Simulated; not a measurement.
Consider Hf$_{5}$TaSi$_{6}$O$_{24}$ (cell charge +1, with a compensating background) (cell with a defect).

```
Ta Hf Si O
1.0
     0.00000    6.58202    0.00000
    -6.58202    0.00000    0.00000
     3.29101   -3.29101    8.94920
Ta Hf Si O
1 5 6 24
Direct
  0.66667 0.66667 0.33333
  0.33310 0.33310 0.66621
  0.00023 0.00023 0.00046
  0.58261 0.08261 0.16522
  0.25072 0.75072 0.50145
  0.91667 0.41667 0.83333
  0.08313 0.58313 0.16625
  0.75021 0.25021 0.50042
  0.41667 0.91667 0.83333
  0.50066 0.50066 0.00132
  0.16667 0.16667 0.33333
  0.83267 0.83267 0.66534
  0.25566 0.44051 0.88103
  0.92024 0.10647 0.21293
  0.58941 0.76821 0.53641
  0.02325 0.33770 0.04649
  0.68957 0.99972 0.37913
  0.35536 0.67182 0.71073
  0.02325 0.70879 0.04649
  0.68957 0.37941 0.37913
  0.35536 0.03891 0.71073
  0.29269 0.10647 0.21293
  0.94700 0.76821 0.53641
  0.62537 0.44051 0.88103
  0.56513 0.74392 0.13025
  0.22687 0.41309 0.45373
  0.89282 0.07767 0.78564
  0.33361 0.64377 0.28754
  0.99563 0.31009 0.62017
  0.66151 0.97797 0.95594
  0.95393 0.64377 0.28754
  0.62454 0.31009 0.62017
  0.29443 0.97797 0.95594
  0.22687 0.04065 0.45373
  0.89282 0.70796 0.78564
  0.56513 0.38633 0.13025
```

The calculation used an electronic-structure code, DFT PBEsol, scalar-relativistic, plane waves, PAW.

What can the converged valence pseudo-density and electron localisation function tell about the bonding?

Ta–O (2.17 Å): ρ is about 0.59 e/Å³ halfway; the ELF peaks at about 0.85 in the valence shell of O, 0.6 Å from its nucleus, and is about 0.20 at the midpoint: no localised pair shows between them.
Hf–O (2.27 Å): the density is about 0.47 e/Å³ at the midpoint; the ELF peaks at about 0.85 in the valence shell of O, 0.7 Å from its nucleus, and drops to about 0.15 between the two atoms; no shared electron pair shows on this line.

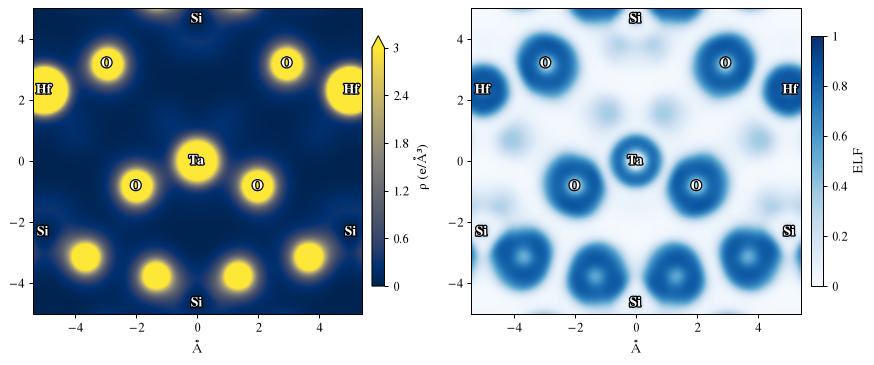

Computed valence pseudo-density and electron localisation function on the (110) plane of the calculation cell, in this order. Atoms just off the plane (O, 0.3 Å away) can leave unmarked features too.

In a PAW calculation such maps are meaningful between the atoms, not at the nuclei.

Time and hardware: the PBEsol relaxation behind this (36 atoms in its input) took 13 s of wall time on 8 threads of AMD EPYC 9B14 (Zen 4), with a peak memory of 1.7 GiB. Launch command: `dft run input.yaml --threads 8 --pin off --max-ram 16384MiB --backend cpu --events-out ev --progress --plain --runs-dir out`. The host was shared with other jobs. The program was a development build.
